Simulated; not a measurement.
Ti (slab)

Input file:

```
crystal:
  lattice:
    - [2.8192036097, 0.0, 0.0]
    - [-0.9397345366, 2.6579706532, 0.0]
    - [0.0, 0.0, 19.8263781265]
  atoms:
    - { symbol: Ti, position: [0.5, 0.5, 0.201751423] }
    - { symbol: Ti, position: [0.0, 0.0, 0.3111714395] }
    - { symbol: Ti, position: [0.5, 0.5, 0.4199646589] }
basis:
  ecutwfc: 420
kpoints:
  mp_grid: { grid: [10, 10, 1] }
hamiltonian:
  xc: pbe
  pseudopotentials: { kind: paw, paw: { folder: soft_1 } }
scf:
  occupations: { method: gaussian, width: 0.1 }
output:
  forces: true
  eigenvalues: true
  write_density: true
  write_potential: true
  elf: true
  volumetric_format: npy
efield:
  axis: 3
  dipole_correction: true
  ramp_width: 0.04
```

Launched as:

```sh
dft run input.yaml --threads 1 --pin off --max-ram 3072MiB --backend cpu --events-out ev --progress --plain --runs-dir out
```

Computed without spin polarisation; PAW files of the earlier set (soft_1).

The calculation used an electronic-structure code, DFT PBE, scalar-relativistic, plane waves, PAW.

Q: Predict the valence pseudo-density and electron localisation function between the atoms.

A: Ti–Ti (2.82 Å): ρ is about 0.19 e/Å³ halfway; the ELF is about 0.20 at the midpoint (no shared electron pair shows on this line).

Q: Does the calculation make it a metal, or give it a gap?

A: It has no gap at the Fermi level at this level of theory.

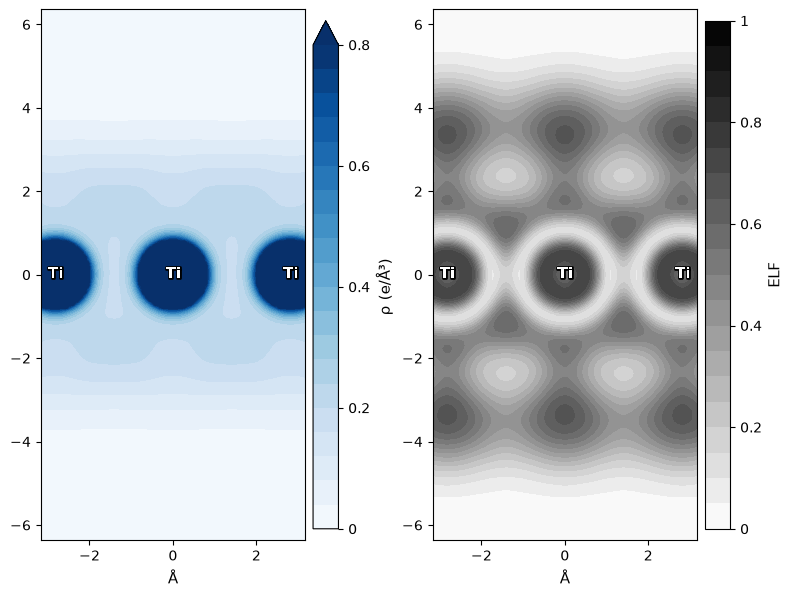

Computed valence pseudo-density and electron localisation function on the (010) plane of the calculation cell, a cut from vacuum to vacuum, in this order. 

The density is the valence pseudo-density of a PAW calculation; it isn't the true density close to the nuclei.

Timing: a run of the PBE single point behind this (3 atoms in its input) took 22 s of wall time on one thread of Arm Neoverse V2, with a peak memory of 0.36 GiB. The host was shared, so the time is rough. The program was a development build.
